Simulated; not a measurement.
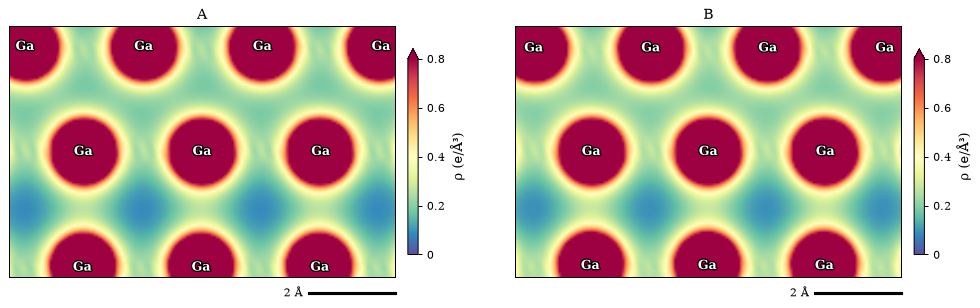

Ga. The valence pseudo-density of two cells that differ in size, on the (011̄) plane of each (indices in the axes of the calculation cell), at one length scale and on one colour scale: A has 17.8 Å³ an atom and B 17.1.

Computed with Kohn-Sham DFT of a periodic cell, PBEsol, built-in PAW.

The density is the valence pseudo-density of a PAW calculation; it isn't the true density close to the nuclei.

The larger cell:

```
Ga
1.0
     2.75977    0.00000    0.00000
     0.00000    3.25958    0.00000
    -1.33441    0.00000    3.96349
Ga
2
Direct
  0.13460 0.75000 0.77017
  0.86540 0.25000 0.22983
```

The smaller cell: a = 2.722 Å, b = 3.215 Å, c = 4.124 Å, α = 90.00°, β = 108.61°, γ = 90.00°.

Q: What changes from the larger cell to the smaller?

A: From the larger cell to the smaller, the shortest Ga–Ga contact goes from 2.69 to 2.65 Å, and the density at its midpoint from 0.27 to 0.28 e/Å³; the pressure goes from 0.5 to 3.4 GPa.

Of two timed runs behind this (PBEsol single point; inputs of 2 atoms), the shorter took 5 s of wall time and the longer 6.5 s, on one thread of Intel Xeon at 2.3 GHz. The hosts were shared, so the times are rough. The program was a development build.
